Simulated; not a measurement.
System: MgS.

```
S Mg
1.0
     5.23776    0.00000    0.00000
     0.00000    5.23776    0.00000
     0.00000    0.00000    5.23776
S Mg
4 4
Cartesian
  2.6189 0.0000 0.0000
  0.0000 2.6189 0.0000
  0.0000 0.0000 2.6189
  2.6189 2.6189 2.6189
  0.0000 0.0000 0.0000
  2.6189 2.6189 0.0000
  2.6189 0.0000 2.6189
  0.0000 2.6189 2.6189
```

Space group Fm-3m; computed pressure about −2 GPa in this cell.

Method: Kohn-Sham DFT of a periodic cell, PBEsol, built-in PAW.

**Predict the valence pseudo-density and electron localisation function between the atoms.**

Mg–S (2.62 Å): ρ at the midpoint is about 0.26 e/Å³; the ELF peaks at about 0.90 in the valence shell of S, 0.9 Å from its nucleus, and falls to about 0.05 next to Mg; a largely ionic contact.

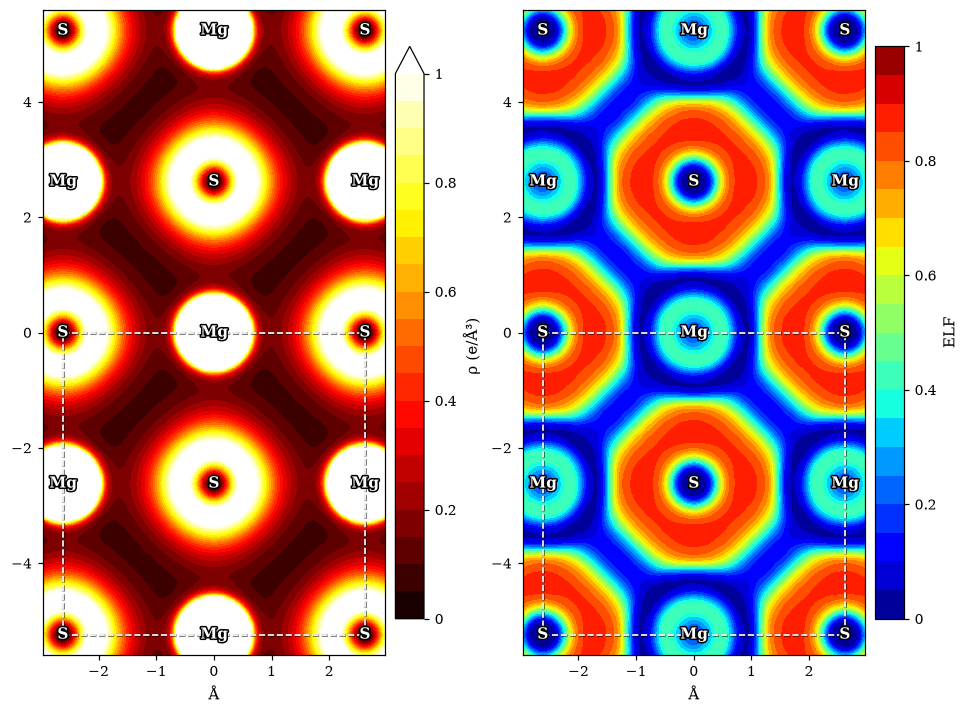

Computed valence pseudo-density and electron localisation function on the (100) plane of the conventional cell, in this order. 

The density is the valence pseudo-density of a PAW calculation; it isn't the true density close to the nuclei.

Cost: a run of the PBEsol single point behind this (2 atoms in its input) took 1.9 s of wall time on one thread of Intel Xeon at 2.3 GHz, with a peak memory of 0.32 GiB. The host was shared, so the time is rough. The program was a development build.
